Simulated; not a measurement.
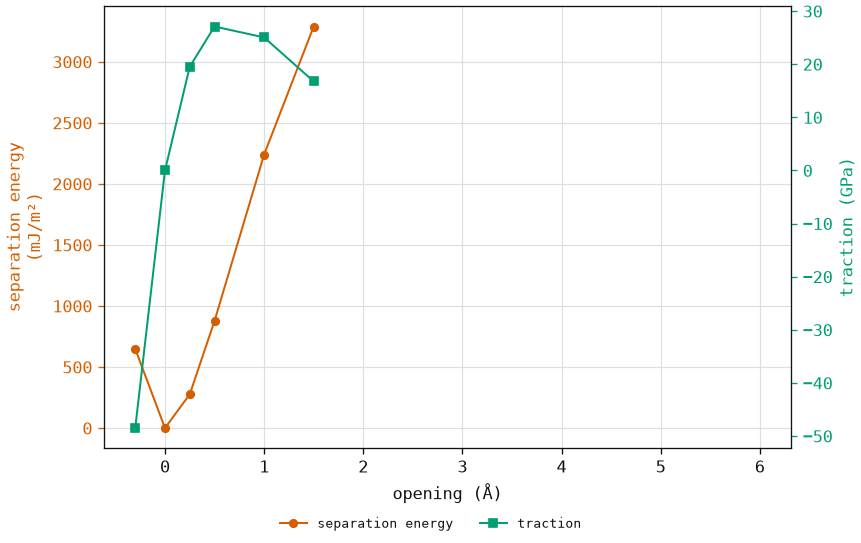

The figure shows the separation energy and traction against opening for ZrSi₂, space group Cmcm (No. 63).

Starting cell:
```yaml
crystal:
  lattice:
    - [-3.67426, 0.00000, 0.00000]
    - [0.00000, 0.00000, -3.65677]
    - [0.00000, -14.56589, 0.00000]
  atoms:
    - { symbol: Zr, position: [0.00000, 0.25000, 0.71803] }
    - { symbol: Zr, position: [0.50000, 0.25000, 0.21803] }
    - { symbol: Zr, position: [0.00000, 0.75000, 0.92747] }
    - { symbol: Zr, position: [0.50000, 0.75000, 0.42747] }
    - { symbol: Si, position: [0.00000, 0.25000, 0.37671] }
    - { symbol: Si, position: [0.50000, 0.25000, 0.87671] }
    - { symbol: Si, position: [0.00000, 0.75000, 0.26879] }
    - { symbol: Si, position: [0.50000, 0.75000, 0.76879] }
    - { symbol: Si, position: [0.00000, 0.25000, 0.07298] }
    - { symbol: Si, position: [0.50000, 0.25000, 0.57298] }
    - { symbol: Si, position: [0.00000, 0.75000, 0.57252] }
    - { symbol: Si, position: [0.50000, 0.75000, 0.07252] }
```

Method: rigid opening of a crystal across a plane by lengthening cell vector c along the normal, one cut a cell, unrelaxed, by plane-wave density functional theory with PAW datasets, free energies less that of the undisturbed cell; scalar-relativistic. Level: PBEsol, no spin polarisation.

```csv
setting,value
wave cutoff,420 eV
k mesh,13×13×4
occupations,Gaussian
smearing width,0.15 eV
k shift,"(0, 0, 0) (mesh steps)"
start,relaxed
height of the cut,0 (fraction of cell vector c)
```

The points at opening 2.00 Å, 3.00 Å and 6.00 Å are left out of the plot. What values does the calculation give there?

```
opening (Å)  separation energy (mJ/m²)  traction (GPa)
       2.00                     3938.0            9.62
       3.00                     4475.5            2.49
       6.00                     4653.6            0.10
```

Time and hardware: 9 of the runs behind this (PBEsol single point; inputs of 12 atoms) needed 22 to 79 s of wall time each (median 42 s), on 2 threads of Intel Xeon 6975P-C (Granite Rapids). Launch command: `dft run input.yaml --threads 2 --pin off --max-ram 5120MiB --backend cpu --events-out ev --progress --plain --runs-dir out`. The hosts were shared, and the program was a development build.
